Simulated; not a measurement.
# A point defect in Ga2O3: what the electrons do

Supercell: a = 6.07 Å, b = 7.50 Å, c = 9.49 Å, α = 91.10°, β = 99.20°, γ = 101.68°.

Theory: DFT PBE, scalar-relativistic, plane waves, PAW.

Core electrons are frozen (PAW), so the maps are meaningful between the atoms, not at the nuclei.

### 1. The defect

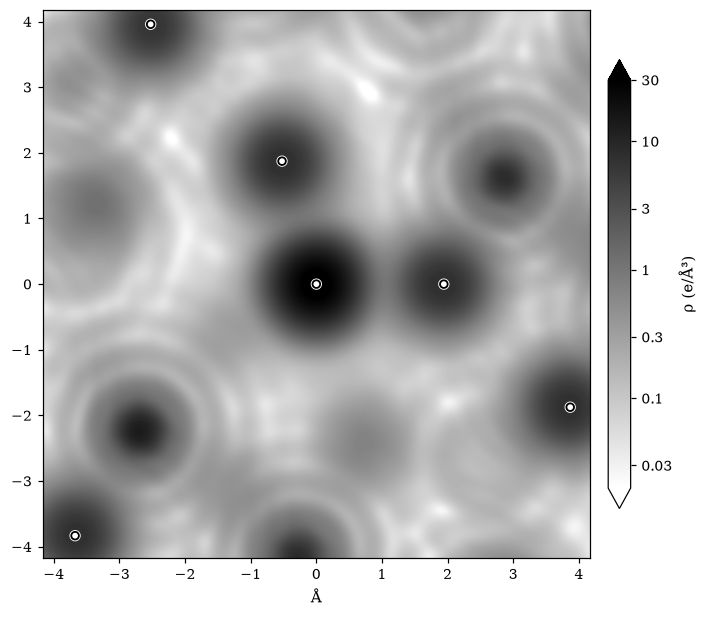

A point defect in Ga2O3, in a 40-site supercell (relaxed): valence pseudo-density, on a plane through the defect site (centre) and two of its neighbours; periodic copies of the defect may show near the edges. Circles mark nuclei.

Host space group C2/m; k mesh 2×2×1, Gaussian smearing of 0.05 eV; spin-polarised. The whole host distorts in the relaxation (its database cell isn't a minimum at this level), so more than the defect changes. Periodic copies of the defect are only 6.1 Å apart, so its states may overlap. The defect started at one place with small seeded moments; other sites and spin states weren't tried.

Question: Which defect is it: interstitial Li, Hf on a gallium site or interstitial H?

Answer: Hf on a gallium site: the site holds an atom whose density differs from that of its host twins. Counted by group (filled d shells left out), the cell holds 1 valence electron more than the perfect one, and no moment. The electron count is odd, yet no moment remains: both spins share partly filled bands (by smearing, or filled at some k-points only), which isn't shown to be the ground state.

### 2. States near the Fermi level

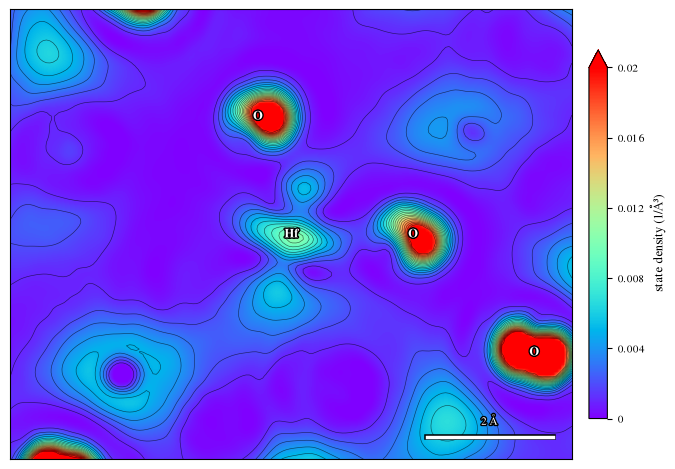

*Hf on a gallium site in Ga2O3 (40-site supercell, relaxed). Density of the Kohn–Sham states between −0.25 and +0.25 eV from the Fermi level, scaled to one electron: a map on a plane through the defect site (centre) and two of its neighbours; periodic copies of the defect may show near the edges.*

Question: Describe this state.

Answer: The state is spread over much of the cell: about 15 % lies on the five atoms within 2.0 Å of the site, out of 40.
Shares are sums over atomic cells sized by the Bader volumes.
Projected on a minimal set of atomic orbitals, a measure other than the cells, its character is Ga 4s (35 %), O 2p (25 %) and O 2s (25 %).
The window holds 1.0 one-electron states a cell.
The perfect supercell's gap on this k mesh is 2.4 eV (semilocal functionals narrow gaps, and a coarse mesh can miss the band edges).
The defect cell has no gap at its Fermi level, and these states belong to a host band.

### 3. Changing the charge

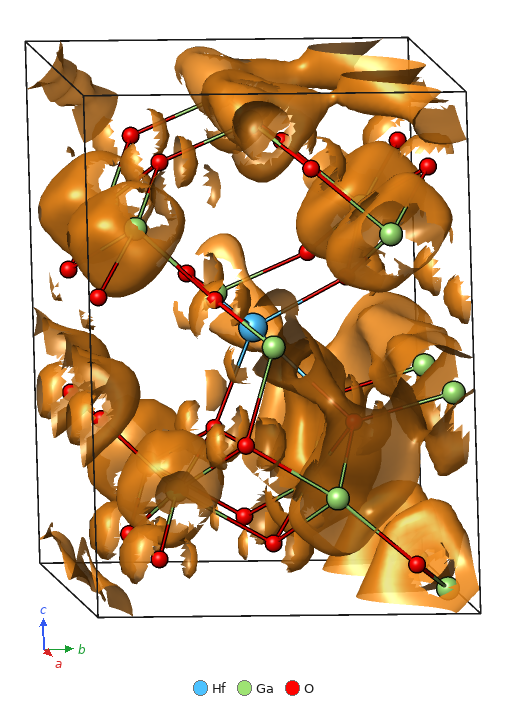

Hf on a gallium site in Ga2O3 (40-site supercell, charge +1 at the neutral defect's positions). Change of density from the neutral defect, for each electron removed, positive where density is lost: orange surfaces at +0.004, none at −0.004 1/Å³, in the supercell (defect at the centre) seen slightly off an axis (the regions close to the nuclei are left out). Cores are masked to 1.0 Å (Hf), 0.8 Å (Ga) and 0.6 Å (O).

Host space group C2/m; k mesh 2×2×1, Gaussian smearing of 0.05 eV; spin-polarised; the charge is compensated by a uniform background, with no correction for the cell's size. The whole host distorts in the relaxation (its database cell isn't a minimum at this level), so more than the defect changes. The Hf atom has relaxed 0.3 Å away from where it was put; distances are from its end position. Periodic copies of the defect are only 6.1 Å apart, so its states may overlap. The defect started at one place with small seeded moments; other sites and spin states weren't tried.

Question: Where does the charge come from or go?

Answer: The map is the change of the whole density, so it holds the host's screening as well as the carrier: under 10 % of it stands above the even share that like atoms far from the site hold, and about 10 % lies on the five atoms within 2.0 Å of the site, out of 40.
Shares are sums over atomic cells sized by the Bader volumes.
Neither charge state keeps a moment in this calculation; in the one with an odd electron count both spins share partly filled bands, which isn't shown to be the ground state.
The neutral cell has no gap at its Fermi level: its highest electrons sit in a partly filled band, so moments needn't be whole; PBE's narrow gaps, its spreading of carriers and the small cell can add to this.

Time and hardware: 5 timed runs behind this (inputs of 40 atoms) took 15 s to 4.3 min of wall time each (median 2.2 min), on 4 threads of Intel Xeon Platinum 8259CL (Skylake/Cascade Lake). Launch command: `dft run input.yaml --threads 4 --pin off --max-ram 10240MiB --backend cpu --events-out ev --progress --plain --runs-dir out`. The machines were shared, so the times are rough. The program was a development build.
